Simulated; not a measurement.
BeS: several calculations on one system

**1. Relaxation**

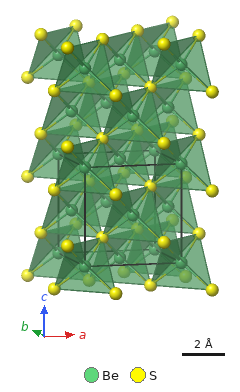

This is the input geometry for a relaxation of solid BeS (set up in F-43m). Style: polyhedral. Shown: the conventional cell (4 times the calculation's cell), repeated 1 × 1 × 2 with one cell outlined, slightly off an axis. Lengths and directions refer to the drawn axes.

Theory: DFT PBEsol, scalar-relativistic, plane waves, PAW.

Input file:
```yaml
crystal:
  lattice:
    - [0.0, 2.4351516489, 2.4351516489]
    - [2.4351516489, 0.0, 2.4351516489]
    - [2.4351516489, 2.4351516489, 0.0]
  atoms:
    - { symbol: Be, position: [0.0, 0.0, 0.0] }
    - { symbol: S, position: [0.75, 0.75, 0.75] }
basis:
  ecutwfc: 420
kpoints:
  mp_grid: { grid: [8, 8, 8] }
hamiltonian:
  xc: pbesol
scf:
  occupations: { method: gaussian, width: 0.02 }
output:
  forces: true
  stress: true
  eigenvalues: true
relax:
  adjacent_minimum: "off"
  f_tol: 0.005
  max_steps: 80
  cell: { stress_tol: 0.05 }
```

> What does the optimiser find from here?

No atom moves by more than 0.005 Å relative to the cell. The drawn cell changes as follows: a = b = c 4.870 → 4.838 Å (−0.7 %); the volume changes by −2.0 %. Among the contacts that change: Be1–S2 2.109 → 2.095 Å. The space group stays F-43m (No. 216). After 2 accepted moves (3 points after the start) the energy has fallen by 1.7 meV per atom. All forces vanish by symmetry, so only the cell relaxes. Pressure: −1.87 GPa at the start and 0.02 GPa at the end. At 1 point the geometry stayed and the basis and grid were re-selected for the new cell (energy shift of less than 0.05 meV per atom at most each time).

**2. Relaxation**

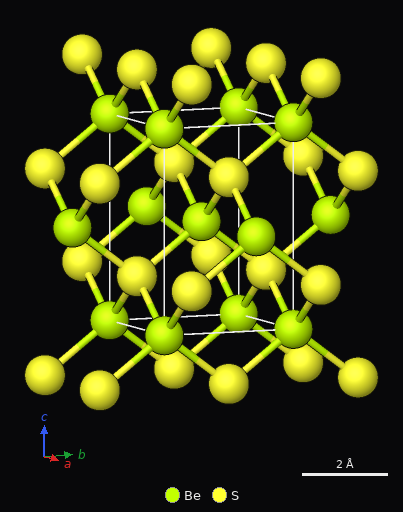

Crystalline BeS (set up in I-4m2), before the relaxation. A ball-and-stick model of the cell of the calculation, seen slightly off an axis.

Case: biaxial strain in the a-b plane of -3.0 %; c and atoms relaxed.

Theory: DFT PBEsol, scalar-relativistic, plane waves, PAW.

Input file:
```yaml
crystal:
  lattice:
    - [2.3462881988, 2.3462881988, 0.0]
    - [-2.3462881988, 2.3462881988, 0.0]
    - [0.0, 0.0, 4.9247863637]
  atoms:
    - { symbol: Be, position: [0.0, 0.0, 0.0] }
    - { symbol: Be, position: [0.5, 0.5, 0.5] }
    - { symbol: S, position: [0.5, 0.0, 0.25] }
    - { symbol: S, position: [0.0, 0.5, 0.75] }
basis:
  ecutwfc: 420
kpoints:
  mp_grid: { grid: [8, 8, 6] }
hamiltonian:
  xc: pbesol
scf:
  occupations: { method: gaussian, width: 0.02 }
output:
  forces: true
  stress: true
  eigenvalues: true
relax:
  adjacent_minimum: "off"
  f_tol: 0.008
  max_steps: 40
  cell: { stress_tol: 0.015, fix: [a, b, gamma] }
```

> Predict the outcome.

No atom moves by more than 0.005 Å relative to the cell. Cell: a = b unchanged at 3.318 Å, c 4.925 → 4.953 Å (+0.6 %). Volume +0.6 %. Among the contacts that change: Be1–S3 2.066 → 2.070 Å. After 2 accepted moves (3 points after the start) the energy has fallen by 0.3 meV per atom. All forces vanish by symmetry, so only the cell relaxes. Pressure: 4.53 GPa at the start and 3.87 GPa at the end. At 1 point the geometry stayed and the basis and grid were re-selected for the new cell (energy shift of less than 0.05 meV per atom at most each time). The run took roughly 6 core-seconds on a shared host.

History of the run:

```tsv
step	E − E(0), meV/atom	pressure, GPa	volume, Å³/atom	note
0	0.00	4.53	13.556	
1	-0.24	4.08	13.609	
2	-0.26	3.87	13.634	
3	-0.27	3.87	13.634	same geometry, new basis
```

**3. Series**

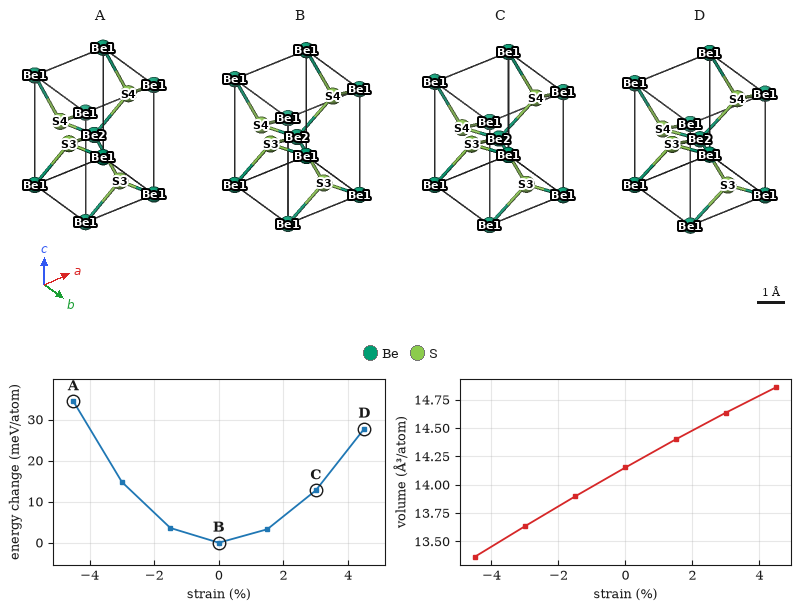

Members of a series of calculations on a crystal of BeS (set up in F-43m), marked on the first curve. Style: ball-and-stick. Shown: the cell of the calculation, from a free direction.

These are results of an electronic-structure code, DFT PBEsol, scalar-relativistic, plane waves, PAW, not measurements. (plane-wave cutoff 420 eV; k-point mesh 8 × 8 × 6; occupations gaussian; smearing width 0.02 eV; no spin polarisation)

Question: Which kind of strain is it, and how does the structure respond?

Answer: Biaxial strain in the a–b plane, c and atoms relaxed. A (strain −4.5 %): energy change 34.4 meV/atom, volume 13.36 Å³ per atom. B (strain 0.0 %): energy change 0.0 meV/atom, volume 14.15 Å³ per atom. C (strain 3.0 %): energy change 12.7 meV/atom, volume 14.64 Å³ per atom. D (strain 4.5 %): energy change 27.8 meV/atom, volume 14.86 Å³ per atom. The rest compares A with D. The volume changes by +11.2 %, with a = b 3.267 → 3.575 Å (+9.4 %), c 5.009 → 4.652 Å (−7.1 %). Near-neighbour distances before and after: Be–S 2.058 → 2.132 Å.
